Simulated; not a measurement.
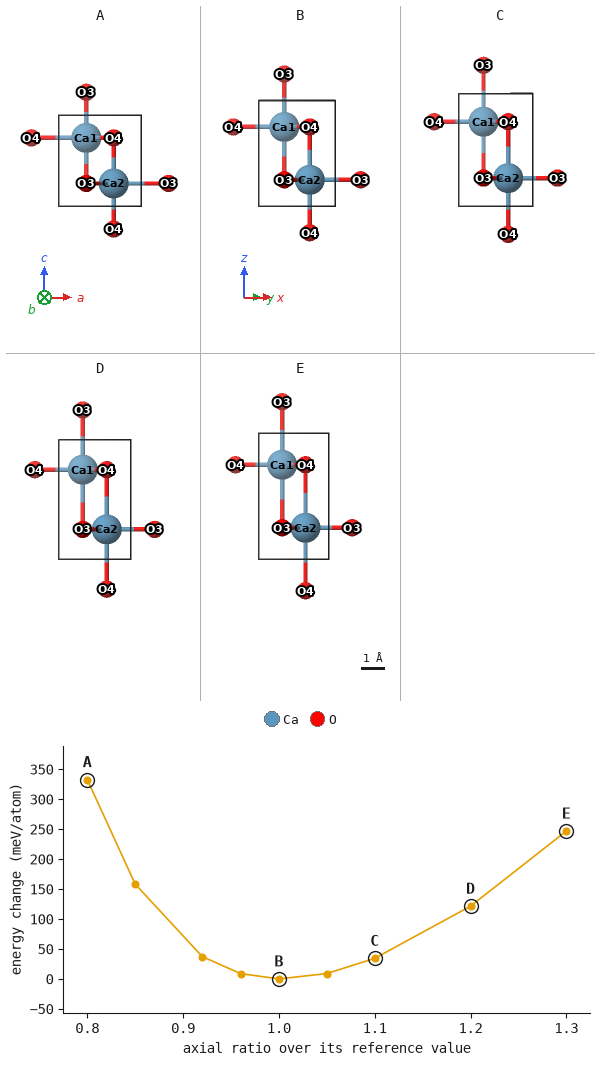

A scan of crystalline CaO (P6_3/mmc): the ratio of the cell's length along z to its lengths across, counted as 1 for the reference, is changed at fixed volume (a c/a path), with the atoms kept at their fractional coordinates. x, y and z are the Cartesian axes of the input. The lettered frames are marked on the plot. Style: ball-and-stick. Shown: the cell of the calculation, along the b axis.

These are results of an electronic-structure code, DFT PBE, scalar-relativistic, plane waves, PAW, not measurements. Set-up: plane-wave cutoff 420 eV; k-point mesh 9 × 9 × 6; occupations gaussian; smearing width 0.05 eV; no spin polarisation. Energies (free energies at the smearing named) are counted from the cell as listed in its source, which wasn't relaxed.

> What does the scan show?

Of the computed points the lowest is at the relative ratio 1.00, 0 meV/atom. The end points stand at 333 meV/atom (0.80) and 247 meV/atom (1.30). The unrelaxed reference is under a pressure of 1.0 GPa. The distortion keeps the space group P6_3/mmc. At the relative ratio 1.30 the cell of the drawing goes a 3.992 → 3.658 Å, b 3.992 → 3.658 Å, c 4.785 → 5.699 Å.

Timing: 9 of the runs behind this (PBE single point; inputs of 4 atoms) took 1.9 to 2 s of wall time each (median 2 s), on one thread (processor not recorded). The program was a development build.
